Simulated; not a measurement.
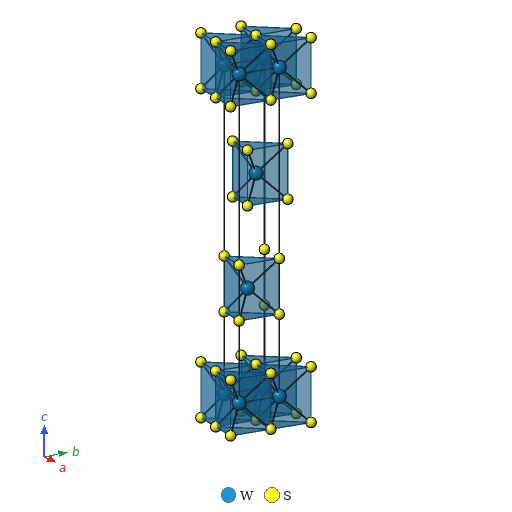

System: WS₂, space group R3m (No. 160). The picture shows the conventional cell.

Structure:
```
W S
1.0
     1.57900    0.91164    6.16333
    -1.57900    0.91164    6.16333
     0.00000   -1.82327    6.16333
W S
1 2
Direct
  0.00000 0.00000 0.00000
  0.58100 0.58100 0.58100
  0.75030 0.75030 0.75030
```

Calculation: all-electron LAPW DFT, no spin polarisation; energies at scaled volumes of the given cell, shape and fractions fixed, counted from the fit's minimum, third-order Birch-Murnaghan fit. Level: LDA.

| setting | value |
| --- | --- |
| k mesh | 10×10×10 |
| occupations | Fermi–Dirac |
| smearing width | 0.05 eV |
| potentials | all electron LAPW, scalar relativistic |
| program settings | basis error eV/atom 0.002 |

What does the calculation give for the energy against volume? The volume takes the values 16.68, 17.03, 17.39, 17.74, 18.10, 18.45, 18.81 Å³/atom.

A third-order Birch–Murnaghan fit gives V0 = 17.37 Å³/atom, B0 = 177 GPa and B′ = 4.4. The energy is 16.22 meV/atom at volume 16.68 Å³/atom and 57.20 meV/atom at 18.81 Å³/atom; the lowest computed point is at volume 17.39 Å³/atom (0.01 meV/atom).

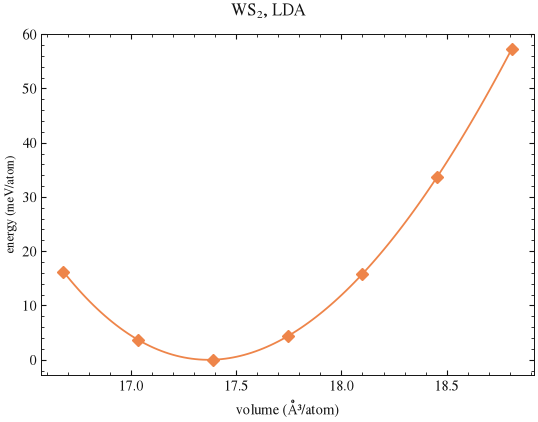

Keep in mind: the atomic fractions, and in a volume scan the shape, are frozen while scaling, which makes layered, chain and framework solids too stiff.

Cost: a run of the LDA equation of state behind this (3 atoms in its input) took 7.3 min of wall time on 2 threads of AMD EPYC 7R43 (Zen 3). The host was shared, and the program was a development build.
